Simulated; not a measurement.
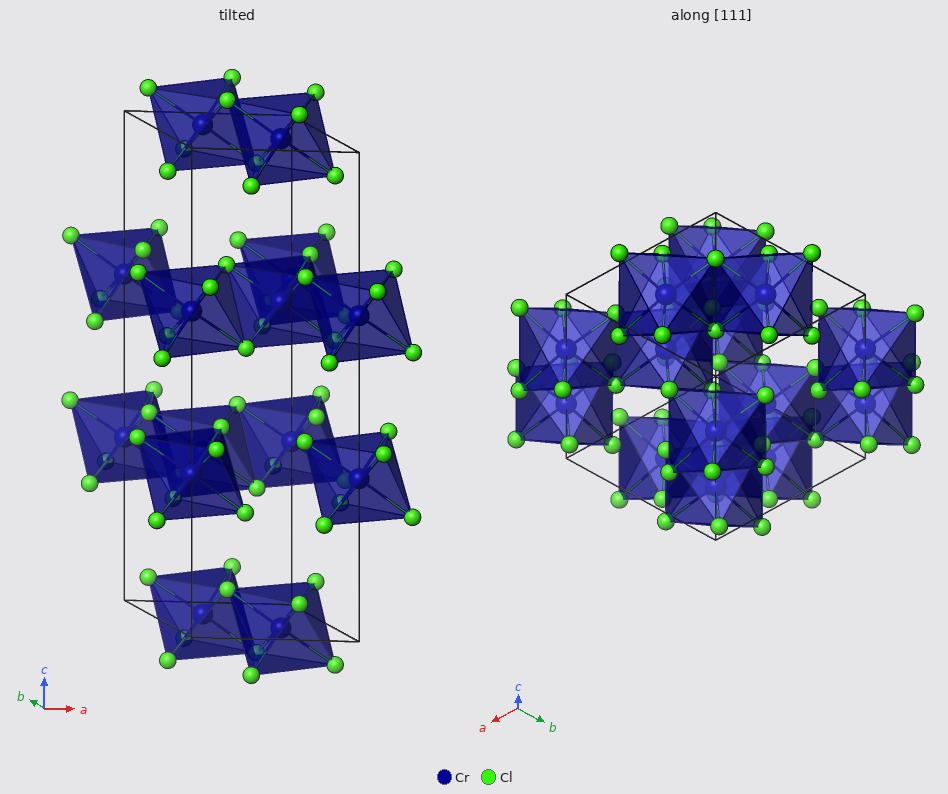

The crystal in a polyhedral representation, seen slightly off an axis and along [111]. Thin lines show the conventional unit cell, with boundary atoms drawn in all their periodic places. A few atoms beyond the faces are included.

Its composition is CrCl3. The symmetry is that of R-3 (No. 148), on a rhombohedral (trigonal R) lattice. Counting shared atoms by their share gives 6 Cr, 18 Cl, or 24 atoms. The polyhedra are CrCl6 octahedra; they share edges. Cr bonds to six Cl in an octahedral arrangement. The neighbours of Cl are two Cr in a bent arrangement. The contacts within bonding distance build CrCl3 layers parallel to (001).

The model was built from a structure listed in the Materials Project. It was relaxed at fixed volume with the program, DFT PBE+D3(BJ), scalar-relativistic, plane waves, PAW.

Cost: the PBE+D3(BJ) fixed-volume relaxation behind this (8 atoms in its input) took 89 s of wall time on 2 threads of Arm Neoverse V2, with a peak memory of 0.81 GiB. The host was shared with other jobs. The program was a development build.
